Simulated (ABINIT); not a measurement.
System: BaF₂.

The calculation's input:

```
# Pseudopotentials
pp_dirpath "./"
pseudos "Ba.GGA_PBE-JTH.xml, F.GGA_PBE-JTH.xml"

# Structure
acell 4.384132754 4.384132754 4.384132754 Angstrom
rprim
     0.0000000000     0.7071067812     0.7071067812
     0.7071067812     0.0000000000     0.7071067812
     0.7071067812     0.7071067812     0.0000000000
ntypat 2
znucl 56 9
natom 3
typat 1 2 2
xred
     0.0000000000     0.0000000000     0.0000000000
     0.7500000000     0.7500000000     0.7500000000
     0.2500000000     0.2500000000     0.2500000000

# Plane-wave basis
ecut 23.0
pawecutdg 45.0

# k points
kptopt 1
ngkpt 5 5 5
nshiftk 1
shiftk 0.0 0.0 0.0

# Exchange and correlation
ixc 11

# Bands and occupations
nband 16
occopt 3
tsmear 0.00183747

# SCF cycle
nstep 100
tolvrs 1.0e-9

# Output
iomode 3
prtwf 0
prteig 0
prtebands 0
enunit 1
prtvol 2
prtden 1
prtvha 1
prtvclmb 1
prtpot 1
```

Command:

```sh
abinit run.abi > log 2>&1
```

Below, planes, directions and counts refer to the conventional cell (a = 6.20 Å, b = 6.20 Å, c = 6.20 Å, α = 90.00°, β = 90.00°, γ = 90.00°).

Space group Fm-3m; computed pressure about 2 GPa in this cell.

Theory: ABINIT, ABINIT Kohn-Sham DFT of a periodic cell, PBE, JTH PAW PBE v2.0.

### What can the converged valence pseudo-density tell about the bonding?

Ba–F (2.68 Å): ρ is about 0.24 e/Å³ halfway, with its minimum of 0.2 e/Å³ about 1.5 Å from Ba.

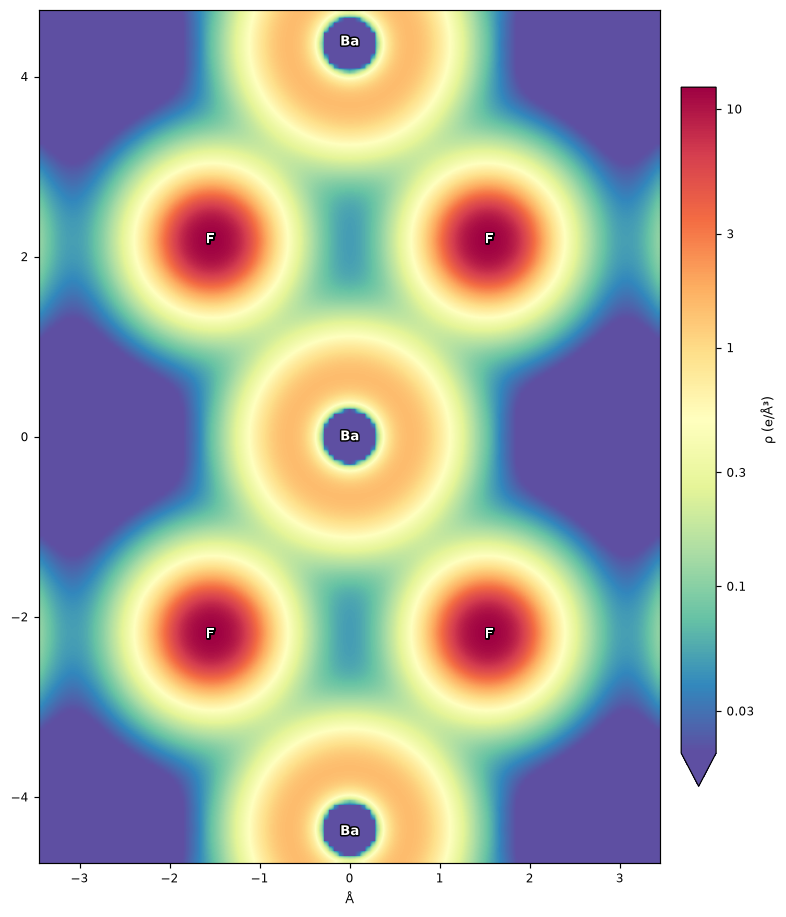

Computed valence pseudo-density on the (011) plane of the conventional cell. 

In a PAW calculation such maps are meaningful between the atoms, not at the nuclei.

Run time: the PBE single point behind this (3 atoms in its input) took 14 s on one thread of Arm Neoverse V1. The host was shared with other jobs, which can slow a run.
